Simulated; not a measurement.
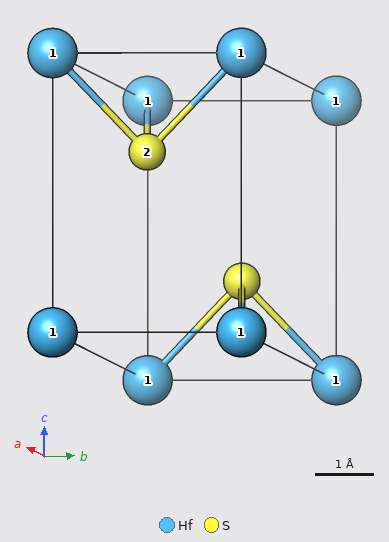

*The structure (ball-and-stick view of the cell of the calculation, seen at an oblique angle; atoms are numbered from 1 in the order of the input).*

Near neighbours in the crystal (not all of them lie inside the picture): Hf has 6 S at 2.42 Å; S has 3 Hf at 2.42 Å.

Single-point calculation of HfS₂

System: HfS₂ (P-3m1, 3 atoms in the cell).
Method: DFT, LDA, plane waves, PAW.

The structure derives from a Materials Project entry. The run did not end well. Figures and captions count atoms from 1; the log counts them from 0 in places.

Input
```yaml
crystal:
  lattice:
    - [3.2812547834, 0.0, 0.0]
    - [-1.6406273917, 2.8416499987, 0.0]
    - [0.0, 0.0, 5.0776736011]
  atoms:
    - { symbol: Hf, position: [0.0, 0.0, 0.0] }
    - { symbol: S, position: [0.6666666667, 0.3333333333, 0.7033233014] }
    - { symbol: S, position: [0.3333333333, 0.6666666667, 0.2966766986] }
  symmetry: { detect: false }
basis:
  ecutwfc: 420
kpoints:
  mp_grid: { grid: [12, 12, 6] }
hamiltonian:
  xc: lda
scf:
  occupations: { method: fixed }
  convergence: { dr2_threshold: 0.0001 }
output:
  forces: true
  eigenvalues: true
  stress: true
```

Run on 1 thread of Arm Neoverse V1, 24 GiB of memory available, shared host.

Command:
```bash
dft run input.yaml --threads 1 --pin off --max-ram 3072MiB --backend cpu --events-out ev --progress --plain --runs-dir out
```

Log
```
Warning: scf.convergence.dr2_threshold = 1e-4 eV is looser than this run's default, which is 1e-7 eV or tighter. The error in the forces grows as the threshold's square root, so leave the key out unless less accurate forces are enough
Warning: output.stress: scf.convergence.dr2_threshold = 1e-4 eV is looser than the 3e-10 eV advised for a printed stress (1e-10 eV for each atom of the cell: 3). What an SCF threshold leaves in a stress goes as its square root, and in the free energy as the threshold itself, and one threshold admits the most on a small cell: of the crystals measured, under no hybrid functional and no lock of the moments, on runs that ended without the residual-converged pass, on stresses that held no estimate of that error, the worst erred by over 100 MPa in a component at 1e-7 eV an atom and by under 5 at 1e-10. Set scf.convergence.dr2_threshold to 3e-10 eV or tighter. The threshold is an SCF's pass mark: one that does not reach it within its budget of iterations ends unconverged, or closes short of it on a stop that the run arms, and scf.convergence.dr2_threshold's page says what that costs each kind of run
Engine: dft, aarch64-unknown-linux-gnu
Pseudopotentials: kind: paw
Pseudopotential: Hf, paw, valence charge 26, recommended cutoff 420 eV (normal), Hf.paw
Pseudopotential: S, paw, valence charge 6, recommended cutoff 420 eV (normal), S.paw
Functional definition: SPW92
  exchange = slater_x
  correlation = pw_c
Crystal: 3 atoms, lattice volume = 47.345 Å³
Basis set: ecut = 420 eV, 953 PW (Γ)
Bands: 23, of which v1, the nominal top of the filled ones, is band 19 counted from 1 (18 counted from 0)
Symmetry: 1 space group operations
k-points: 436 of 864 (time reversal used)
Non-local potential: Hf, projectors of the file, l = 0: 3, l = 1: 2, l = 2: 2, l = 3: 3
Non-local potential: S, projectors of the file, l = 0: 2, l = 1: 2, l = 2: 2
PAW form: soft (Blöchl's): semilocal exchange-correlation on the pseudo side does not see the compensation charge
PAW frozen core: Hf, regenerated for the run's functional, and the local potential with it (the file was generated under x = pbe(κ = 0.804, μ = 0.2195149727645171), c = pbe(β = 0.06672455060314922))
PAW frozen core: S, regenerated for the run's functional, and the local potential with it (the file was generated under x = pbe(κ = 0.804, μ = 0.2195149727645171), c = pbe(β = 0.06672455060314922))
PAW one-centre angular grid: Hf, 590 points (default); XC on 64 Gauss nodes
PAW one-centre angular grid: S, 110 points (default); XC on 64 Gauss nodes
Initial density: superposition of atomic densities (neutral atoms: chi_scale 0, normalization atom), corrected by the library's trained network
Initial wavefunctions: pseudopotential atomic-orbital guess
Functional: x = slater, c = lda
SCF iter   1: F=—  HF=-17219.829297 eV  |F-HF|=—  |Δ(HF+E_count)|=         —  Δρ=6.40e-3  dr2=1.81e-2  ethr=1.77e-3  ⟨swp⟩=5.0  Hψ=38274  notcnv=0  defer=851
preconditioner: auto → Resta (q_TF=auto, 2.630 Å⁻¹)  ε∞=5.2  [insulator: Δε(μ)=0.082 eV  Ē_g=15.813 eV  n_scr=22 (ndim 8)  ℏωp=32.4 eV  f_vac=0.001  ε∞_Penn≈5.2]
SCF iter   2: F=—  HF=-17219.825082 eV  |F-HF|=—  |Δ(HF+E_count)|=   4.22e-3  Δρ=3.26e-3  dr2=2.20e-3  ethr=4.76e-5  ⟨swp⟩=2.0  Hψ=15387  notcnv=0  defer=868
SCF iter   3: F=—  HF=-17219.824485 eV  |F-HF|=—  |Δ(HF+E_count)|=   5.97e-4  Δρ=1.07e-3  dr2=3.18e-4  ethr=5.80e-6  ⟨swp⟩=2.0  Hψ=16587  notcnv=0  defer=868
SCF iter   4: F=—  HF=-17219.824361 eV  |F-HF|=—  |Δ(HF+E_count)|=   1.25e-4  Δρ=3.55e-4  dr2=4.66e-5  ethr=8.36e-7  ⟨swp⟩=2.1  Hψ=16276  notcnv=0  defer=868
iter 5 did not close the SCF: its close was put off for the readings that it lacked (scf_convergence_deferred on its scf_iter line)
SCF iter   5: F=-17219.824343 eV  HF=-17219.824345 eV  |F-HF|=1.96e-6  |Δ(HF+E_count)|=   1.62e-5  Δρ=8.77e-5  dr2=4.58e-6  ethr=1.23e-7  ⟨swp⟩=2.0  Hψ=16028  notcnv=0  defer=868
```

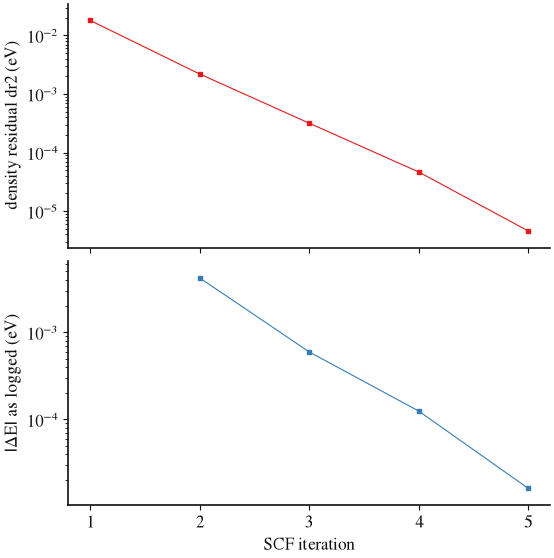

*Convergence of the self-consistent field: density residual dr2 and size of the energy change against the SCF iteration.*

The run ended after 5 iterations.

What the run reported

| quantity | value |
| --- | --- |
| outcome | stopped at the time limit |
| space group (tolerance 0.01 Å) | P-3m1 (164) |
| wall time | 45 s |
| peak memory | 0.64 GiB |

Settings chosen away from the usual ones: crystal.symmetry set to {"detect": false}; scf.convergence.dr2_threshold set to 0.0001. The run was cut off by its time limit, so the output is incomplete. The program warns: the SCF threshold is loose for the printed forces; the SCF threshold is looser than advised for the printed stress.
